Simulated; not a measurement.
Run report: LaFeAsO, single-point calculation (part 1 of 2)

- system: LaFeAsO (8 atoms in the cell)
- method: DFT PBE+U, scalar-relativistic, plane waves, PAW, Ueff = 5.3 eV on Fe d, spin-polarised

The structure derives from an entry of the Crystallography Open Database. Figures and captions count atoms from 1; the log counts them from 0 in places.

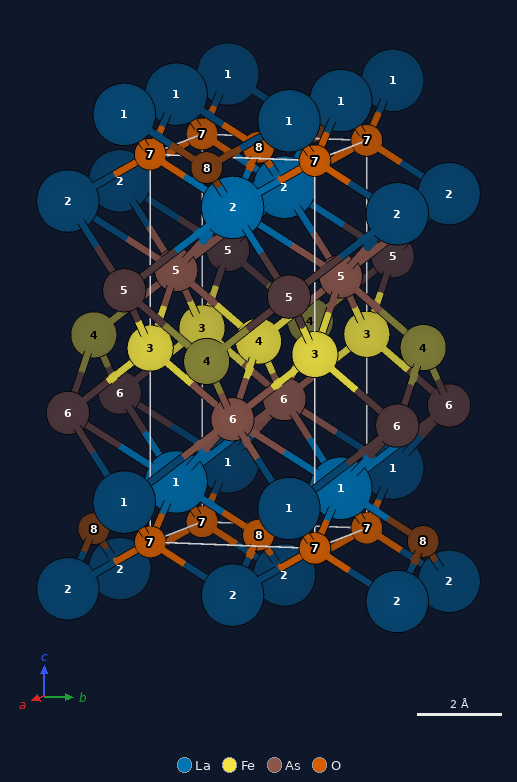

Fig. 1: The structure (ball-and-stick view of the cell of the calculation, seen slightly off an axis; neighbours outside the cell are drawn fainter; atoms are numbered from 1 in the order of the input).

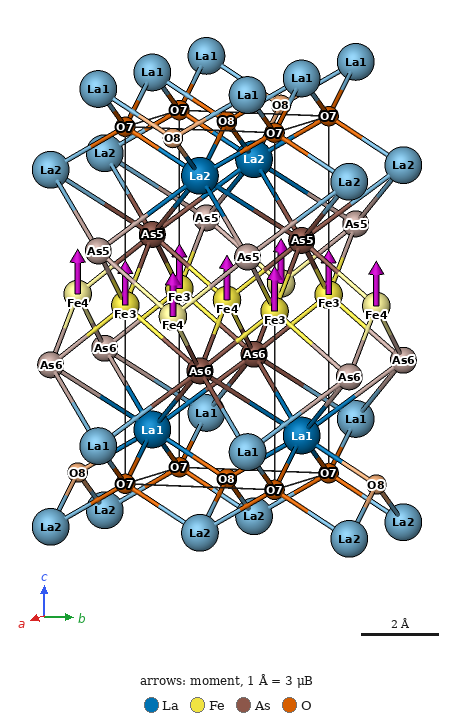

Fig. 2: Magnetic moments of the sites as pink arrows (ball-and-stick view of the cell of the calculation, seen slightly off an axis; neighbours outside the cell are drawn fainter; atoms are numbered from 1 in the order of the input); small moments hardly show. The run is collinear, so the axis drawn is arbitrary. Site moments: Fe3, Fe4 (3.58 μB). They are counted near the atoms and needn't add up to the moment of the cell.

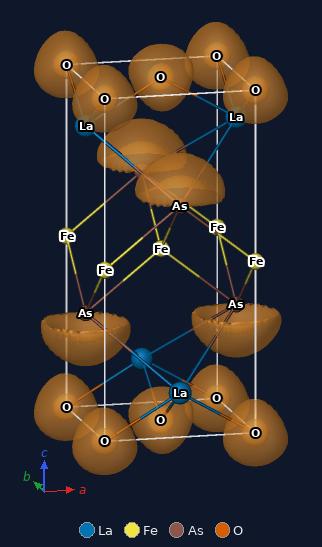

Fig. 3: Isosurface of the electron localisation function at 0.7 (orange), seen slightly off an axis. Only the valence region is drawn (cores and ρ < 0.01 e/Å³ removed). Sticks mark near contacts. The outline is the cell set on symmetry axes. Profiles from the grid: La–O (2.39 Å): the ELF is about 0.25 at the midpoint (no shared pair; the contact is polar). Fe–As (2.64 Å): the ELF is about 0.50 at the midpoint. The fields are those of the smooth PAW valence density.

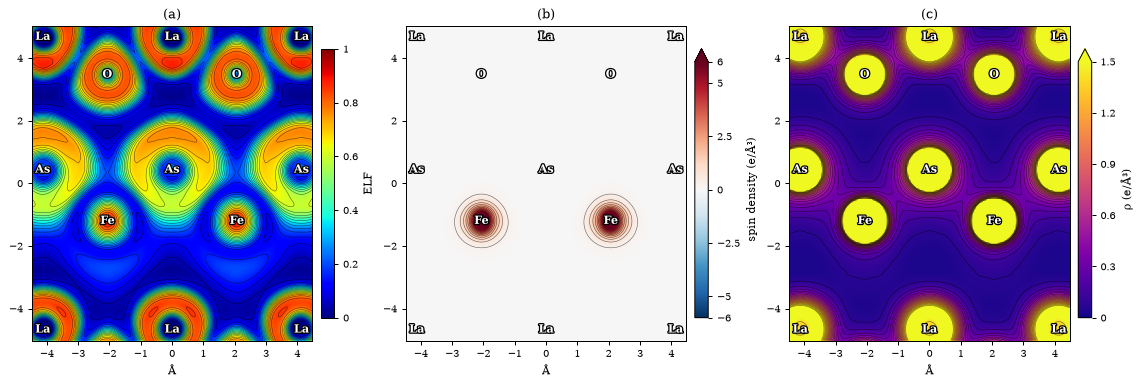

Fig. 4: (a) ELF; (b) magnetisation density (up minus down); (c) valence electron density on the (010) plane of the conventional cell. Atoms in the plane: La, Fe, As and O. La–O (2.39 Å): ρ at the midpoint is about 0.48 e/Å³; the ELF is about 0.25 at the midpoint; no shared pair; the contact is polar. Fe–As (2.64 Å): ρ is about 0.33 e/Å³ halfway; the ELF is about 0.50 at the midpoint. Away from the nuclei the density in this plane falls to 0.03 e/Å³ at its lowest. The strong features right at La and Fe lie inside the PAW spheres (semicore, d or f shells) and say nothing about bonding. The cell of the calculation (8 atoms) carries 7.8 μB net.

The input and output of the run follow.

The input:
```yaml
crystal:
  lattice:
    - [4.1308551686, 0.0, 0.0]
    - [0.0, 4.1308551686, 0.0]
    - [0.0, 0.0, 9.3465204491]
  atoms:
    - { symbol: La, position: [0.5, 0.0, 0.128881891] }
    - { symbol: La, position: [0.0, 0.5, 0.871118109] }
    - { symbol: Fe, position: [0.0, 0.0, 0.5], spin: 3.93 }
    - { symbol: Fe, position: [0.5, 0.5, 0.5], spin: 3.93 }
    - { symbol: As, position: [0.5, 0.0, 0.6752098092] }
    - { symbol: As, position: [0.0, 0.5, 0.3247901908] }
    - { symbol: O, position: [0.0, 0.0, 0.0] }
    - { symbol: O, position: [0.5, 0.5, 0.0] }
basis:
  ecutwfc: 420
kpoints:
  mp_grid: { grid: [10, 10, 4] }
  band_path:
    path:
      - [0.0, 0.0, 0.0]
      - [0.0, 0.5, 0.0]
      - [0.5, 0.5, 0.0]
      - [0.0, 0.0, 0.5]
      - [0.0, 0.5, 0.5]
      - [0.5, 0.5, 0.5]
    npoints: 1
hamiltonian:
  xc: pbe
  hubbard: { sites: [{ species: Fe, l: d, u_eff: 5.3 }] }
scf:
  occupations: { method: gaussian, width: 0.1 }
  n_extra_bands: 7
output:
  forces: true
  stress: true
  eigenvalues: true
  populations: true
  write_density: true
  write_potential: true
  elf: true
  volumetric_format: npy
magnetization:
  spin_polarized: true
```

Run as:
```bash
dft run input.yaml --threads 4 --pin off --max-ram 10240MiB --backend cpu --events-out ev --progress --plain --runs-dir out
```

What the program printed:
```
Warning: the band count 55 (scf.n_extra_bands) hosts the net moment |M| = 7.8600 μB (N_el = 96) but caps the reachable moment at 2·n_bands − N_el = 14.0000 μB, below the 63 bands that the automatic rule leaves for it — a moment growing past the seed, or the majority channel's smearing tail, pins there with fewer empty majority states than that count leaves; raise or omit scf.n_extra_bands unless the cap is intended
La: projections on atomic orbitals take those of the free atom [Kr 4d10] 4f0 5s2 5p6 5d1 6s2, of charge +0.00 (hamiltonian.pseudopotentials.projection_atoms); the dataset's partial waves leave at most 1.9e-5 of an orbital's norm unspanned inside its sphere
Fe: projections on atomic orbitals take those of the free atom [Ne] 3s2 3p6 3d6 4s2, of charge +0.00 (hamiltonian.pseudopotentials.projection_atoms); the dataset's partial waves leave at most 1.1e-6 of an orbital's norm unspanned inside its sphere
As: projections on atomic orbitals take those of the free atom [Ar] 3d10 4s2 4p3, of charge +0.00 (hamiltonian.pseudopotentials.projection_atoms); the dataset's partial waves leave at most 1.7e-6 of an orbital's norm unspanned inside its sphere
O: projections on atomic orbitals take those of the free atom [He] 2s2 2p4, of charge +0.00 (hamiltonian.pseudopotentials.projection_atoms); the dataset's partial waves leave at most 1.9e-8 of an orbital's norm unspanned inside its sphere
scf.n_extra_bands = 7 over 48 filled bands (N_el = 96.0): the run solves 55 bands
Engine: dft, x86_64-unknown-linux-gnu
Pseudopotentials: kind: paw
Pseudopotential: La, paw, valence charge 11, recommended cutoff 420 eV (normal), La.paw
Pseudopotential: Fe, paw, valence charge 16, recommended cutoff 420 eV (normal), Fe.paw
Pseudopotential: As, paw, valence charge 15, recommended cutoff 420 eV (normal), As.paw
Pseudopotential: O, paw, valence charge 6, recommended cutoff 420 eV (normal), O.paw
Functional definition: PBE
  parameter kappa = 0.804
  parameter beta = 0.06672455060314922
  exchange = pbe_x(kappa = kappa, mu = beta*pi^2/3)
  correlation = pbe_c(beta = beta)
Crystal: 8 atoms, lattice volume = 159.489 Å³
Basis set: ecut = 420 eV, 3079 PW (Γ), exchange–correlation on 60×60×128 points (8 copies of the dense FFT grid, shifted against one another)
Bands: 55, of which v1, the nominal top of the filled ones, is band 48 counted from 1 (47 counted from 0)
Symmetry: 16 space group operations
Space group: P4/nmm (ITA 129), of the structure as read, at distance tolerance 5.4e-5 Å
Magnetic group: BNS 129.411 (UNI 1071), of the structure as read, at distance tolerance 5.4e-5 Å
k-points: 63 of 400
Non-local potential: La, projectors of the file, l = 0: 3, l = 1: 2, l = 2: 2, l = 3: 3
Non-local potential: Fe, projectors of the file, l = 0: 3, l = 1: 2, l = 2: 3, l = 3: 1
Non-local potential: As, projectors of the file, l = 0: 2, l = 1: 2, l = 2: 3, l = 3: 1
Non-local potential: O, projectors of the file, l = 0: 2, l = 1: 2, l = 2: 1
PAW form: soft (Blöchl's): semilocal exchange-correlation on the pseudo side does not see the compensation charge
PAW one-centre angular grid: La, 590 points (default); XC on 64 Gauss nodes
PAW one-centre angular grid: Fe, 590 points (default); XC on 64 Gauss nodes
PAW one-centre angular grid: As, 590 points (default); XC on 64 Gauss nodes
PAW one-centre angular grid: O, 110 points (default); XC on 64 Gauss nodes
Initial density: superposition of atomic densities (chi_scale 0.1, normalization cell, long waves kept (reshape's long-wave potential 0.66 eV rms))
Starting moments: Σ|m| = 7.86 μB on 2 of 8 sites
Initial wavefunctions: pseudopotential atomic-orbital guess
Functional: x = pbe(κ = 0.804, μ = 0.2195149727645171), c = pbe(β = 0.06672455060314922)
```

The run behind this (8 atoms in its input) took 4.6 min of wall time on 4 threads of Intel Xeon at 2.7 GHz, with a peak memory of 4.4 GiB. The machine was shared, and the program was a development build.
